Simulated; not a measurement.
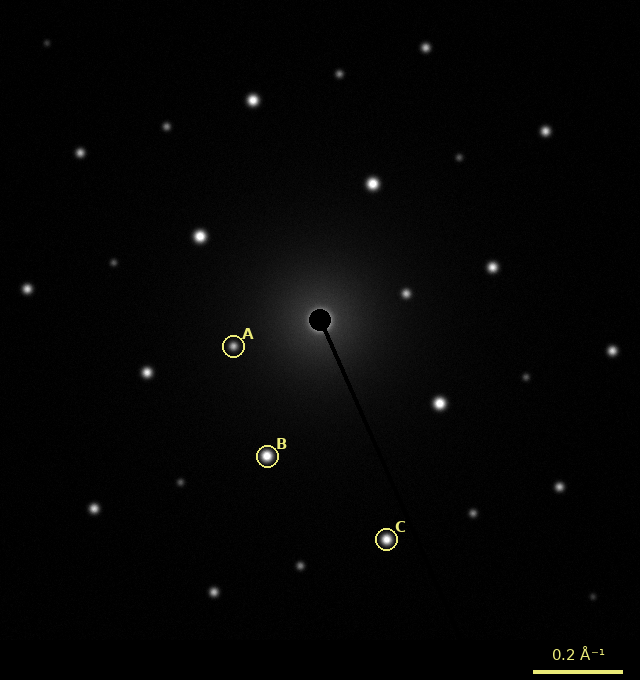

Simulated selected-area electron diffraction pattern (200 kV, kinematic approximation, thin crystal, B = 0.5 Å² for all atoms). The zone axis points towards the electron source and the pattern is seen from the source side.

Crystal: SnO, space group P4/nmm (No. 129), a = 3.85 Å, c = 4.89 Å. Structure: the input geometry of an electronic-structure calculation (not necessarily at equilibrium).

Spot A is indexed 0 0 -1 and spot B 0 1 -1.

### Index the other marked spot.

C = −2A + 2B = 0 2 0 (d = 1.925 Å).

### Give [uvw].

The cross product of A and B is parallel to [100]; every spot obeys hu + kv + lw = 0.

### What are the spacings of A and B and the angle between them?

d(A) = 4.894 Å, d(B) = 3.026 Å, and the angle is 51.8°.

Run time: the run behind this (4 atoms in its input) needed 3.2 s on 2 threads of Arm Neoverse V2, with a peak memory of 0.48 GiB. The host was shared, so the time is rough. The program was a development build.
